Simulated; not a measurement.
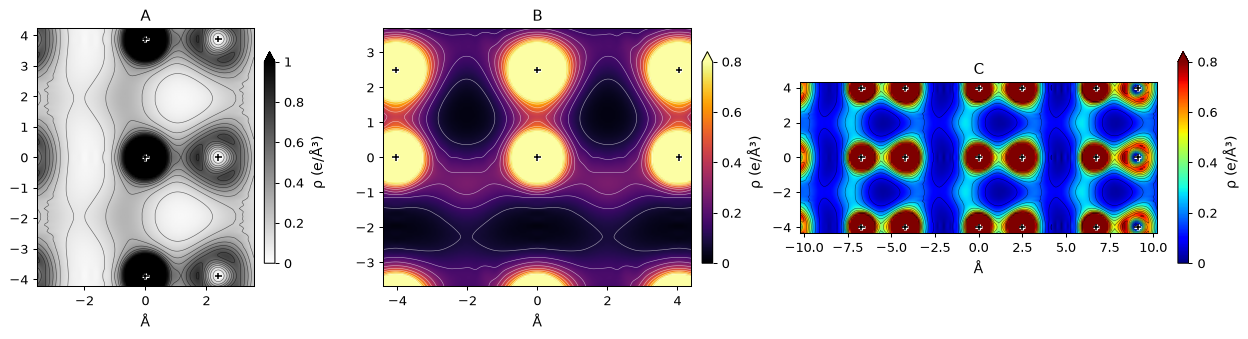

The valence electron density of 3 systems, each on a plane through atoms (crosses mark nuclei in the plane).

Level of theory: DFT PBE, scalar-relativistic, plane waves, PAW.

System 1: GaAs, the (100) plane of the conventional cell. Space group P6₃mc; a cell that goes back to a database of computed crystals (as listed there, or changed since), not necessarily the ambient phase.

```
Ga As
1.0
     4.04920    0.00000    0.00000
    -2.02460    3.50671    0.00000
     0.00000    0.00000    6.67298
Ga As
2 2
Cartesian
  0.0000 2.3378 6.6724
  2.0246 1.1689 3.3359
  0.0000 2.3378 2.4963
  2.0246 1.1689 5.8328
```

System 2: GaP, the (11̄0) plane of the conventional cell. Space group P6₃mc; a cell that goes back to a database of computed crystals (as listed there, or changed since), not necessarily the ambient phase.

System 3: Ga3As2P, the (11̄0) plane of the conventional cell. Space group P3m1; a cell that goes back to a database of computed crystals (as listed there, or changed since), not necessarily the ambient phase.

```yaml
crystal:
  lattice:
    - [3.99281, 0.00000, 0.00000]
    - [-1.99640, 3.45787, 0.00000]
    - [0.00000, 0.00000, 19.75142]
  atoms:
    - { symbol: Ga, position: [0.33333, 0.66667, 0.33336] }
    - { symbol: Ga, position: [0.66667, 0.33333, 0.16359] }
    - { symbol: As, position: [0.33333, 0.66667, 0.11996] }
    - { symbol: As, position: [0.66667, 0.33333, 0.28971] }
    - { symbol: Ga, position: [0.33333, 0.66667, 0.67308] }
    - { symbol: Ga, position: [0.66667, 0.33333, 0.50313] }
    - { symbol: As, position: [0.33333, 0.66667, 0.45949] }
    - { symbol: As, position: [0.66667, 0.33333, 0.62917] }
    - { symbol: Ga, position: [0.33333, 0.66667, 0.99361] }
    - { symbol: Ga, position: [0.66667, 0.33333, 0.83335] }
    - { symbol: P, position: [0.33333, 0.66667, 0.79450] }
    - { symbol: P, position: [0.66667, 0.33333, 0.95506] }
```

### Which map belongs to which system?

Panel A is system 2, GaP: the plane holds Ga and P. Ga–P (2.39 Å): ρ at the midpoint is about 0.5 e/Å³. Panel B is system 1, GaAs: the plane holds Ga and As. Ga–As (2.50 Å): ρ at the midpoint is about 0.45 e/Å³. Panel C is system 3, Ga3As2P: the plane holds Ga, As and P. Ga–P (2.40 Å): ρ is about 0.52 e/Å³ halfway.

Time and hardware: 3 timed runs behind this (PBE cell relaxation; inputs of 4 to 12 atoms) took 22 s to 4.5 min of wall time each, on 1 to 2 threads of Arm Neoverse V1 or Arm Neoverse V2. Launch command of the longest: `dft run input.yaml --threads 2 --pin off --max-ram 5120MiB --backend cpu --events-out ev --progress --plain --runs-dir out`. The hosts were shared, and the program was a development build.
